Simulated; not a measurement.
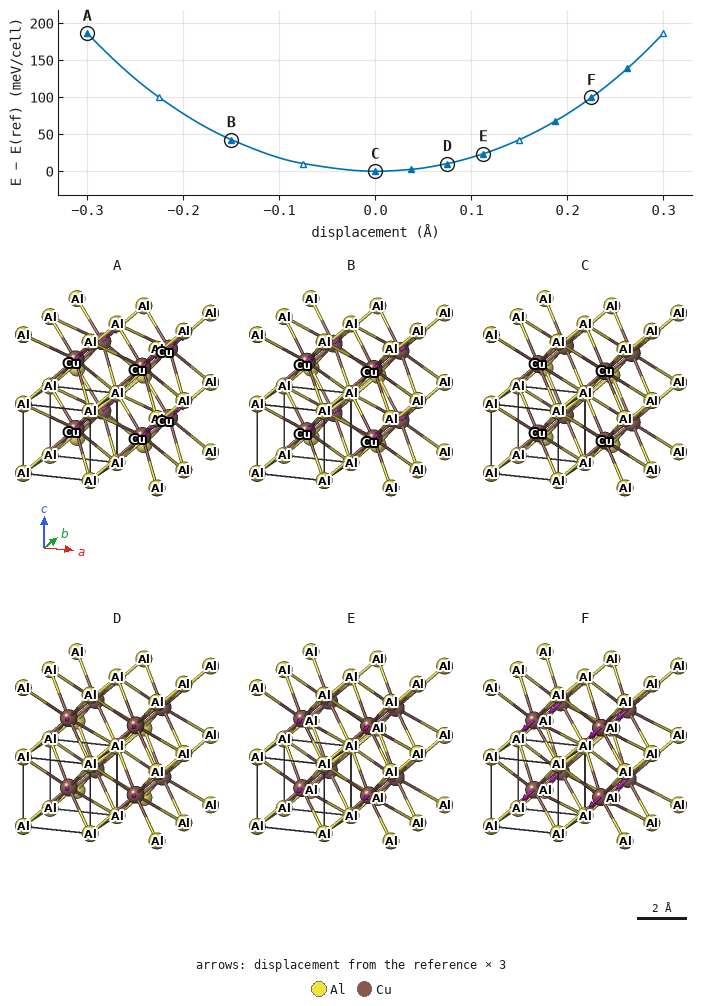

A scan of a crystal of AlCu (Pm-3m): the whole Cu sublattice is shifted rigidly, towards the nearest copy of atom 1 (Al) at 2.596 Å, all else fixed. The lettered frames are marked on the plot. Hollow markers are points alike by symmetry, not computed again. Style: ball-and-stick. Shown: the cell of the calculation, repeated 2 × 2 × 2 with one cell outlined, slightly off an axis. Purple arrows: displacements from the reference.

Computed with DFT PBEsol, scalar-relativistic, plane waves, PAW. (plane-wave cutoff 420 eV; k-point mesh 16 × 16 × 16; occupations gaussian; smearing width 0.15 eV; no spin polarisation). Energies (free energies at the smearing named) are counted from the cell as listed in its source, which wasn't relaxed.

Describe the profile.

Of the computed points the lowest is at the displacement 0.00 Å, 0.0 meV/cell. The end points stand at 186.6 meV/cell (−0.30 Å) and 186.6 meV/cell (0.30 Å). A fit over the points gives a curvature at zero of about 3.7 eV/Å² per cell. The well is symmetric. At the highest point the shortest interatomic distance is 2.30 Å, against 2.60 Å in the reference. The distortion takes the space group from Pm-3m to R3m.

The computed points:

```
displacement (Å)  E − E(ref) (meV/cell)
         −0.3000                  186.6
         −0.2250                   99.8
         −0.1500                   42.7
         −0.0750                   10.4
          0.0000                    0.0
          0.0375                    2.6
          0.0750                   10.4
          0.1125                   23.7
          0.1500                   42.7
          0.1875                   67.9
          0.2250                   99.8
          0.2625                  139.0
          0.3000                  186.6
```

Points that are alike by symmetry were computed once.

Run times: 9 of the runs behind this (PBEsol single point; inputs of 2 atoms) needed 6.2 to 9 s of wall time each (median 6.5 s), on one thread of AMD EPYC 7R43 (Zen 3) or Intel Xeon 6975P-C (Granite Rapids). Launch command: `dft run input.yaml --threads 1 --pin off --max-ram 2560MiB --backend cpu --events-out ev --progress --plain --runs-dir out`. The hosts were shared with other jobs. The program was a development build.
